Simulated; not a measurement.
Al3H: geometry relaxation (part 2 of 2)

Continued. System: Al3H (slab, 4 atoms in the cell). Method: DFT PBE, scalar-relativistic, plane waves, PAW, PAW set soft_1, no spin polarisation; cutoff 420 eV, 9×9×1 k-mesh, Gaussian smearing of 0.1 eV. The structure derives from an entry of the Crystallography Open Database. The input holds or restrains some coordinates.

Geometry of the input (Å; fractional positions):
```
2.8568  0.0000  0.0000
0.0000  2.8568  0.0000
0.0000  0.0000  19.6747
Al 0.5000  0.5000  0.2033
Al 0.0000  0.0000  0.3093
Al 0.5000  0.5000  0.4155
H  0.5000  0.8333  0.4803
```

```
WARN: The input density's exchange-correlation potential varies sharply where the density is thin. Do not read a vacuum level from v_tot or v_xc, or from such a field of the output density. On a cell that repeats whose density bears no net charge and no dipole along the vacuum's axis use v_es (v_loc + v_h of the components); under efield.dipole_correction with no amplitude use v_es + v_field, which holds any external_charges[].barrier, or the levels of the report's work_function block, which leave it out; under a non-zero efield.amplitude the vacuum is tilted and has no level; on a cell that repeats and bears such a dipole with no correction it is tilted too, and efield.dipole_correction with no amplitude gives each side of its ramp a level where efield: is served; in a cell that repeats whose density bears a net charge (total_charge, or a fill off its count) it is curved and has none; of a slab under crystal.periodic whose density bears no net charge use v_es, which has a level on each side, short of where the two are joined; of another it falls or rises all the way out and has none; of a slab beside external_charges read slab_vacuum_level instead, which it has where they leave it neutral. The grid or the basis barely resolves most such structure, and the values can differ between equally converged runs; as a rule a tighter scf.convergence.dr2_threshold does not remove it. Where the density itself ripples (under the LDA too) a higher basis.ecutwfc lessens it. The files hold the spikes' plane waves up to the density's cutoff. Files: v_tot and the like, and their columns of v_z.tsv (output.write_potential); v_xc and the like, and their columns of v_comp_z.tsv (output.write_potential_components); where files of the output density stand in their place, no point of their own thin density is over the threshold below, and this is of outcome.potential() and, of a run that writes arrays (npy), the arrays of these names. Measured: with its Gaussian average of σ = 0.25 Å subtracted twice, the exchange-correlation potential is over 0.1 eV at 5 of the grid points where the equally averaged density (valence and model cores) is under 1e-3 e/Å³, and 0.118 eV at the most among them, at an averaged density of 1.0e-7 e/Å³. See output.write_potential in the manual, Limitations
SCF converged after 4 iterations
Free energy (F): -1627.193633 eV
Harris-Foulkes:  -1627.193633 eV  (|F-HF|=2.52e-9)
Internal energy: -1627.187821 eV  (E = F + TS)
E sigma→0 (E₀):  -1627.190727 eV
Entropy (-TS):   -0.005812 eV (-1.453 meV/atom)
Fermi energy:    -0.387438 eV
Dipole field:    D = -0.029200 V/Å  (p = -0.025910 e·Å, saw-weighted, corrected)
Work function:   Φ+ = 4.6891 eV   Φ− = 4.1146 eV
Levels:          The Fermi level and band energies are counted from a zero that moves with the ramp; work functions are not
--- Per-component energies (eV) ---
  E_band       = -46.601022
  E_kinetic    = 76.453715
  E_local      = -1511.067022  (includes V_loc(G=0)·N_el)
  E_nonlocal   = 30.753185
  E_hartree    = 731.894025
  E_xc         = -119.261490
  E_vxc        = -95.355439  (∫ρ·V_xc dr)
  E_paw        = -1408.629297  (= ΣΔE_a)
  E_vpaw       = -11.088755  (= ΣTr[D̂ρ^β])
  E_aug_tail   = -0.000897  (compensation charges beyond the density's cutoff)
  E_efield     = 0.000378  (sawtooth field / dipole correction)
  E_vefield    = -0.086116  (∫n·V_field dr)
  E_ewald      = 572.669580
  E_smearing   = -0.005812  (= −TS)
  E_closure    = 0.000000  (closes the sum)
  Σ components = -1627.193633   (vs F -1627.193633, Δ=0.00e0)
--- Forces (eV/Å), atoms counted from 1 ---
  atom   1  Al     0.00000000    -0.05751108    -0.08208215
  atom   2  Al     0.00000000     0.03572874     0.23153033
  atom   3  Al     0.00000000    -0.38240082    -0.14937095
  atom   4  H      0.00000000     0.40416917    -0.00006763
  max |Σ_I F_I| component: 1.40e-5 eV/Å
--- Band table (eV; the first three rows and the last of 25) ---
  k-point 0: bands = ["-10.8249", "-9.0378", "-6.5252", "-3.5180", "0.3599", "3.1053", "3.8634", "4.8783", "5.3813"]
  k-point 1: bands = ["-10.6031", "-8.8225", "-6.3231", "-3.3214", "0.5361", "2.7159", "3.3273", "4.0434", "4.4532"]
  k-point 2: bands = ["-9.9401", "-8.1824", "-5.7303", "-2.7524", "-0.2756", "0.9035", "1.8395", "3.8408", "4.2541"]
  k-point 24: bands = ["-4.3057", "-3.4071", "-2.3695", "-1.4120", "-1.0342", "-0.1974", "0.2866", "1.0108", "1.6872"]
--- Relaxed structure (3 steps of the walk, 3 accepted, 0 SCFs on fresh bases) ---
  F+E_penalty+E_count = -1627.19363295 eV   max|allowed force component| = 6.763e-5 eV/Å
  atoms:
    - { symbol: Al, position: [0.49999999999999994, 0.49999999999999994, 0.20330683199999997] }
    - { symbol: Al, position: [0.0, 0.0, 0.30927286109999996] }
    - { symbol: Al, position: [0.49999999999999994, 0.49999999999999994, 0.41549285799999996] }
    - { symbol: H, position: [0.49999999999999994, 0.8333333332999999, 0.4826021260052569] }
```

**Trajectory as extended XYZ (Å, eV, eV/Å), 3 frames, from step=1 to step=3**
```
4
Lattice="2.8568 0.0000 0.0000 0.0000 2.8568 0.0000 0.0000 0.0000 19.6747" Properties=species:S:1:pos:R:3:forces:R:3 step=1 energy=-1627.18538
Al    1.4284    1.4284    4.0000    0.0000  -0.0585  -0.0853
Al    0.0000    0.0000    6.0848    0.0000   0.0388   0.2216
Al    1.4284    1.4284    8.1747    0.0000  -0.6134  -0.5081
H     1.4284    2.3806    9.4498    0.0000   0.6333   0.3715
4
Lattice="2.8568 0.0000 0.0000 0.0000 2.8568 0.0000 0.0000 0.0000 19.6747" Properties=species:S:1:pos:R:3:forces:R:3 step=2 energy=-1627.19326
Al    1.4284    1.4284    4.0000    0.0000  -0.0577  -0.0827
Al    0.0000    0.0000    6.0848    0.0000   0.0363   0.2294
Al    1.4284    1.4284    8.1747    0.0000  -0.4287  -0.2235
H     1.4284    2.3806    9.4852    0.0000   0.4500   0.0769
4
Lattice="2.8568 0.0000 0.0000 0.0000 2.8568 0.0000 0.0000 0.0000 19.6747" Properties=species:S:1:pos:R:3:forces:R:3 step=3 energy=-1627.19363
Al    1.4284    1.4284    4.0000    0.0000  -0.0575  -0.0821
Al    0.0000    0.0000    6.0848    0.0000   0.0357   0.2315
Al    1.4284    1.4284    8.1747    0.0000  -0.3824  -0.1494
H     1.4284    2.3806    9.4951    0.0000   0.4042  -0.0001
```

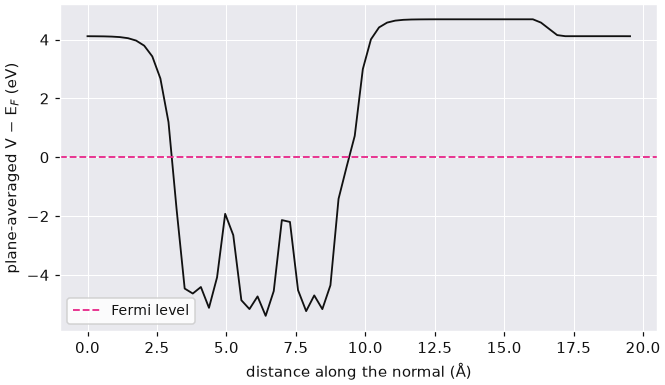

Fig. 1: Plane average of the electrostatic potential energy of an electron across the cell, from the Fermi level. The vacuum level lies 4.69 eV above the Fermi level on the upper side and 4.11 eV on the lower.

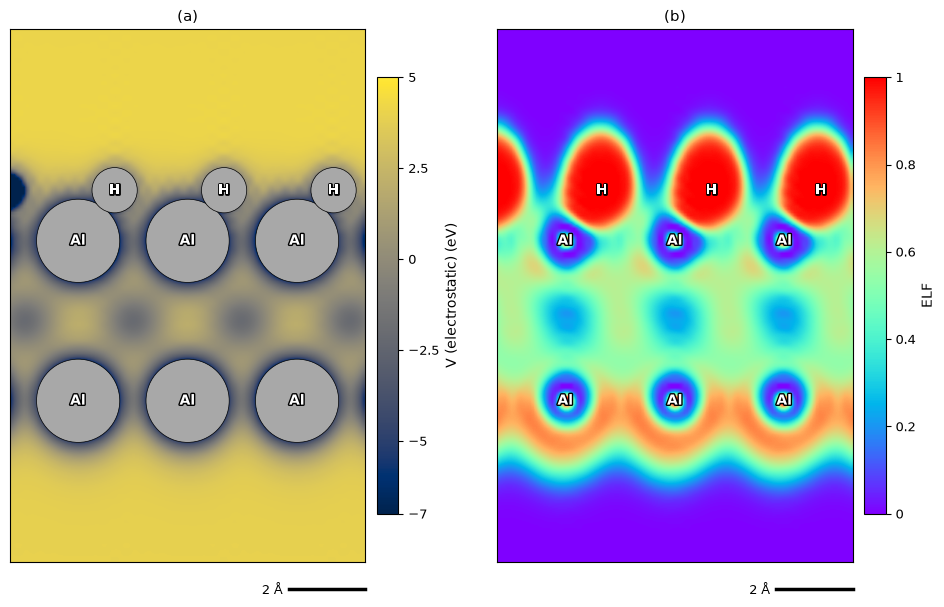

Fig. 2: (a) electrostatic potential (local pseudopotential plus Hartree) felt by an electron; (b) ELF on the (100) plane of the calculation cell, a cut from vacuum to vacuum. Grey discs, where drawn, cover atomic cores. Al–H (1.63 Å): the ELF is about 1 at the midpoint. In a PAW calculation such maps are meaningful between the atoms, not at the nuclei.

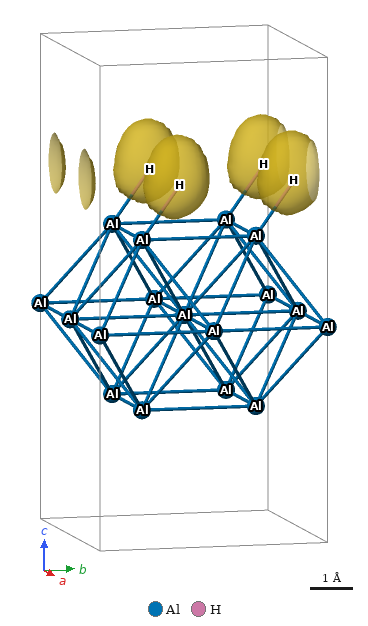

Fig. 3: Isosurface of the ELF at 0.9 (yellow), seen slightly off an axis. Core shells and regions of very low density are left out. Sticks mark near contacts. Values along some short contacts: Al–H (1.63 Å): the ELF is about 1 at the midpoint. Al–Al (2.86 Å): the ELF peaks at about 0.80 between the atoms (a shared electron pair).

**Key numbers**

- outcome: converged under the restraints of the input
- electrons treated: 10
- free energy: −1627.1936 eV
- work function, top face: 4.69 eV
- work function, bottom face: 4.11 eV
- Fermi energy: −0.387 eV
- gap on the k-point mesh: none (metallic)
- final volume: 160.57 Å³
- work function (upper face): 4.69 eV
- largest force (length of the vector) at the end, held atoms and coordinates included: 0.411 eV/Å
- wall time: 17 s
- peak memory: 0.33 GiB

**Notes**

The program warns: the exchange-correlation potential is rough where the density is thin.

Hardware: one thread of Arm Neoverse V1. The host was shared, and the program was a development build.
